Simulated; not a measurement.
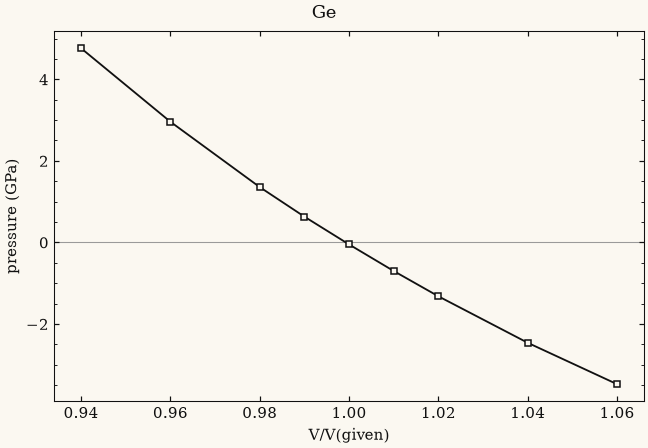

The plot gives the computed pressure against V/V(given) for Ge, space group P6_3/mmc (No. 194).

Cell as given: a = 3.998 Å, b = 3.998 Å, c = 6.599 Å, α = 90.00°, β = 90.00°, γ = 120.00°; 4 atoms.

How it was computed, with an electronic-structure code: periodic Kohn-Sham DFT of a crystal at fixed atoms, scaled to the stated factor times the given cell; pressure positive in compression. Level: PBEsol.

- method: frozen-core PAW
- relativity: scalar
- k mesh: 11×11×6
- occupations: Fermi–Dirac
- smearing width: 0.05 eV
- wave cutoff: 420 eV
- PAW set: soft_2

V(given) is 22.83 Å³/atom.

Give the values behind the plot as a table.

| V/V(given) | pressure (GPa) |
| --- | --- |
| 0.94 | 4.761 |
| 0.96 | 2.958 |
| 0.98 | 1.356 |
| 0.99 | 0.631 |
| 1.00 | −0.050 |
| 1.01 | −0.702 |
| 1.02 | −1.322 |
| 1.04 | −2.462 |
| 1.06 | −3.477 |

Note: PAW files made with PBE; no gap: field gradients move with the k mesh; the atomic fractions, and in a volume scan the shape, are frozen while scaling, which makes layered, chain and framework solids too stiff.

Time and hardware: 9 timed runs behind this (inputs of 4 atoms) took 8.8 to 57 s of wall time each (median 9.1 s), on one thread of Arm Neoverse V2. Launch command: `dft run input.yaml --threads 1 --pin off --max-ram 6144MiB --backend cpu --events-out ev --progress --plain --runs-dir out`. The hosts were shared with other jobs. The program was a development build.
